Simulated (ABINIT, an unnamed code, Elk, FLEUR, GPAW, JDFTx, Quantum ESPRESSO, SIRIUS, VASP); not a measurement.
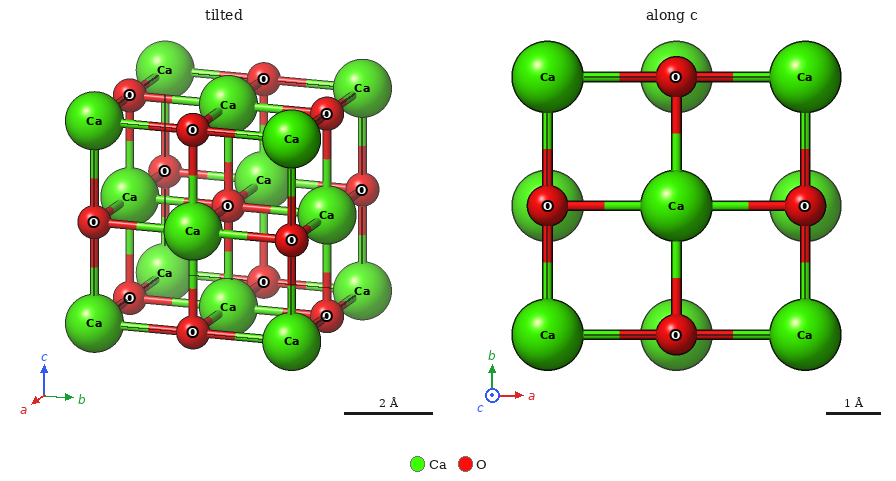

CaO, rock salt (NaCl type), space group Fm-3m (No. 225), a = 4.807 Å, b = 4.807 Å, c = 4.807 Å, α = 90.00°, β = 90.00°, γ = 90.00°. The crystal in a ball-and-stick representation, seen slightly off an axis and along the c axis. The parallelepiped is the conventional unit cell. The cell is a structure listed in the Materials Project.

One fixed geometry in nine programs or potential sets. Alike in all runs: functional PBE; k mesh 10 × 10 × 10 on the run's cell of 2 atoms; occupations fermi-dirac, width 0.05 eV; no spin polarisation; no spin-orbit coupling. A dash marks a pressure that wasn't computed or isn't reliable.

| program | gap (eV) | pressure (GPa) |
| --- | --- | --- |
| unnamed-code LAPW (all-electron) | ? | ? |
| ABINIT (JTH PAW PBE v2.0) | 3.65 | 1.5 |
| GPAW (PAW data 1.2.1) | 3.69 | 2.2 |
| Quantum ESPRESSO (SSSP 1.3 efficiency) | 3.65 | 1.5 |
| FLEUR (all-electron) | 3.65 | - |
| VASP (PBE potentials, release 64 Ca_sv, O) | 3.64 | 2.2 |
| JDFTx (PseudoDojo 0.5 standard) | 3.66 | 1.3 |
| SIRIUS (PseudoDojo 0.4.1 standard) | 3.66 | 1.3 |
| Elk (all-electron) | 3.65 | - |

### Estimate the row of unnamed-code LAPW (all-electron).

A gap of 3.65 eV and a pressure of 1.6 GPa. The other rows span 3.64 to 3.69 eV and 1.3 to 2.2 GPa.

### Is this cell larger or smaller than the equilibrium cell of this functional?

Smaller: all pressures given are positive (1.3 to 2.2 GPa), so its volume would grow.

Gaps are the least found on the k-mesh, which can miss the band edges. Plane-wave pressures hold the error of each finite cutoff.

Run times:

- unnamed code: 6.9 s of wall time on 1 thread of an AMD EPYC 7R43 (Zen 3), started by `dft run input.yaml --threads 1 --pin off --max-ram 3072MiB --backend cpu --events-out ev --progress --plain --runs-dir out`.
- ABINIT: started by `abinit run.abi > log 2>&1`.
- GPAW: started by `OMP_NUM_THREADS=1 python run.py`.
- FLEUR: started by `inpgen -f crystal.txt -profile fastHighL; fleur_MPI`.
- VASP: started by `mpirun -np 1 vasp_std > vasp.out`.
- JDFTx: started by `jdftx -c 1 -i CaO.in -o CaO.out`.
- Elk: started by `OMP_NUM_THREADS=4 elk`.

Each run was timed once on a shared host, so it is rough. A run may also have computed things that aren't shown. The unnamed code was a development build. Quantum ESPRESSO was version 7.5.
